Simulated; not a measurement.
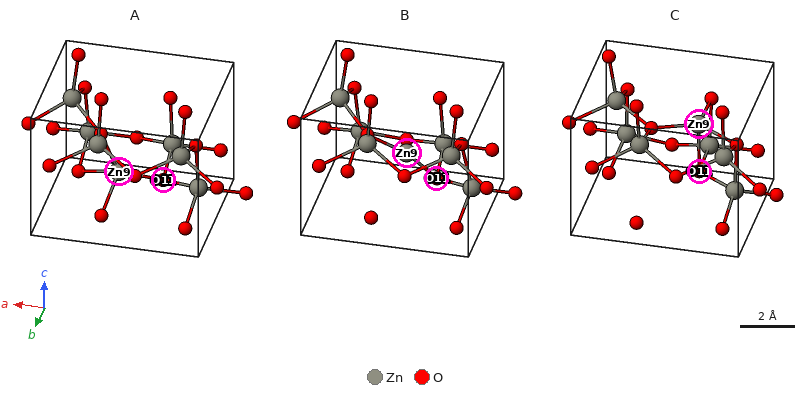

3 geometries from a converged minimum-energy path of ZnO with a Zn vacancy (15 atoms in the cell, charge +2), shuffled. Style: ball-and-stick. Shown: the simulation cell (origin moved), from a free direction. The atoms that move most are ringed. Bonds to atoms that aren't drawn are left out.

All numbers below come from DFT PBE, scalar-relativistic, plane waves, PAW. Settings: plane-wave cutoff 420 eV; k-point mesh 2 × 2 × 2; Gaussian smearing 0.02 eV; 5 movable images; climbing image; force threshold 0.05 eV/Å; iteration limit 39; starting path by straight interpolation.

Q: Which frame is the transition state?

A: B. In order along the path, whose images run from 0 to 6: C (image 1, +0.53 eV), B (image 3, +1.19 eV), A (image 5, +0.23 eV). A Zn atom travels furthest, 3.16 Å from end to end, roughly along [1 1 −2], on a path that bends up to 0.36 Å away from the straight line. At the highest image its nearest neighbour (O) is 1.79 Å away, against 1.90 Å at the start, and the surrounding atoms stand up to 0.42 Å off the mean of their end positions.

Limits of the set-up: the k-point mesh may be coarse for a cell with partly filled bands; the periodic images lie only 5.2 Å apart, so the values are limited by the cell's size; the cell is charged, on a uniform background, and energies carry no finite-size correction.

Cost: 20 min on 1 thread of Arm Neoverse V1, on a shared host, peak memory 0.76 GiB.

PAW datasets: the set soft_1.
